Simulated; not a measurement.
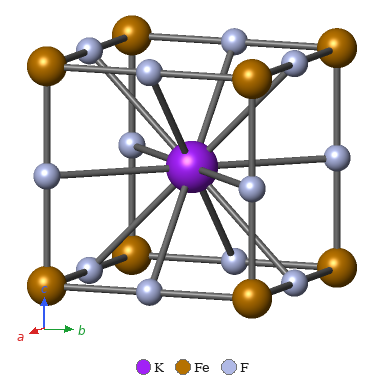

System: KFeF₃, space group Pm-3m (No. 221). The picture shows the cell.

Structure:
```
CELL_PARAMETERS angstrom
4.11980 0.00000 0.00000
0.00000 4.11980 0.00000
0.00000 0.00000 4.11980
ATOMIC_POSITIONS crystal
K 0.50000 0.50000 0.50000
Fe 0.00000 0.00000 0.00000
F 0.50000 0.00000 0.00000
F 0.00000 0.50000 0.00000
F 0.00000 0.00000 0.50000
```

Calculation: several magnetic starts of one crystal ranked with cell and atoms relaxed in each order, signs over the magnetic atoms (u up, d down), a propagation vector with a half doubling the cell with reversed moments; plane-wave DFT of a periodic cell. Level: PBE.

- cell charge: 0 e
- exact exchange fraction: 0
- potentials: PAW default
- wave cutoff: 420 eV
- k mesh: 10x10x10
- occupation rule: Gaussian
- occupation width: 0.1 eV

The k mesh is that of the cell as given; doubled cells use half as many points along the doubled vectors; key: 1 = non-magnetic; 2 = ferromagnetic; 3 = antiferromagnetic doubled q=(0 1/2 1/2).

Predict the energy above the lowest of each magnetic start.

Among these starts the lowest is no. 3; the next, no. 2, is 5 meV/atom higher. In rising order: no. 3 (0), no. 2 (5), no. 1 (315), in meV/atom. The largest site moment, in μB, is 0.000 for no. 1, 3.422 for no. 2 and 3.367 for no. 3. The final order is non-magnetic for no. 1, ferromagnetic for no. 2 and antiferromagnetic for no. 3.

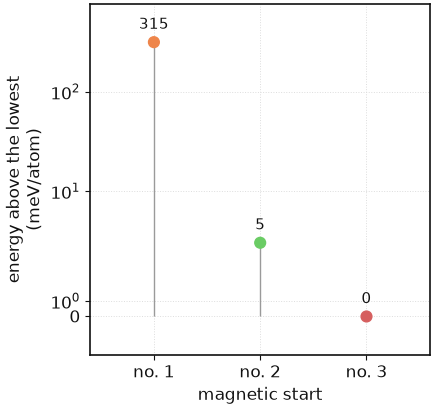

The energy axis is linear near zero and logarithmic beyond.

Cost: 3 timed runs behind this (PBE cell relaxation; inputs of 5 to 10 atoms) took 29 s to 3.4 min of wall time each, on one thread of Intel Xeon Platinum 8581C (Emerald Rapids). Launch command: `dft run input.yaml --threads 1 --pin off --max-ram 2560MiB --backend cpu --events-out ev --progress --plain --runs-dir out`. The hosts were shared with other jobs. The program was a development build.
